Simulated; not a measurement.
The coordinates of a crystal:

```cif
data_structure
_symmetry_space_group_name_H-M 'P n -3 m :1'
_symmetry_Int_Tables_number 224
_cell_length_a 4.2224
_cell_length_b 4.2224
_cell_length_c 4.2224
_cell_angle_alpha 90.000
_cell_angle_beta 90.000
_cell_angle_gamma 90.000
_cell_volume 75.28
loop_
_atom_site_label
_atom_site_type_symbol
_atom_site_symmetry_multiplicity
_atom_site_Wyckoff_symbol
_atom_site_fract_x
_atom_site_fract_y
_atom_site_fract_z
_atom_site_occupancy
Cu1 Cu 4 b 0.25000 0.25000 0.25000 1
O1 O 2 a 0.00000 0.00000 0.00000 1
```

**What crystal do these data define?**

Its composition is Cu₂O. The space group is Pn-3m (No. 224); the lattice is primitive cubic. This arrangement goes by the name cuprite (Cu₂O) type. In the cell are 4 Cu, 2 O, which makes 2 formula units. Each Cu has two O in a linear arrangement at 1.83 Å. The neighbours of O are four Cu in a tetrahedral arrangement at 1.83 Å. The bonds build a three-dimensional framework.

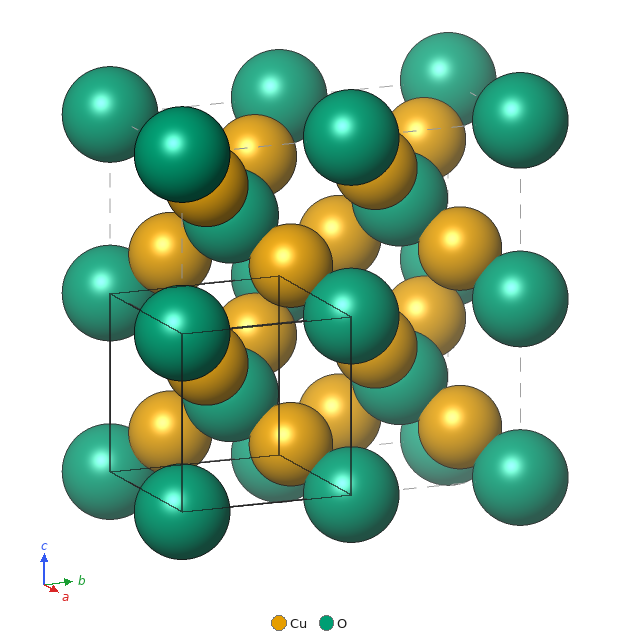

An orthographic space-filling view of the structure, slightly off an axis. The drawing covers 1×2×2 cells, and the solid lines enclose one conventional unit cell. Colours: copper orange, oxygen teal.

The structure was taken from a structure as deposited in the Crystallography Open Database. Earlier steps of the study, as a rule a relaxation of our own, may have changed the cell and positions, so they can lie some per cent off the listed ones. It was run through an electronic-structure code as a DFT input.

A run of the PBEsol single point behind this (6 atoms in its input) took 5.8 s of wall time on one thread of Arm Neoverse V1, with a peak memory of 0.35 GiB. Command: `dft run input.yaml --threads 1 --pin off --max-ram 2560MiB --backend cpu --events-out ev --progress --plain --runs-dir out`. The host was shared with other jobs. The program was a development build.
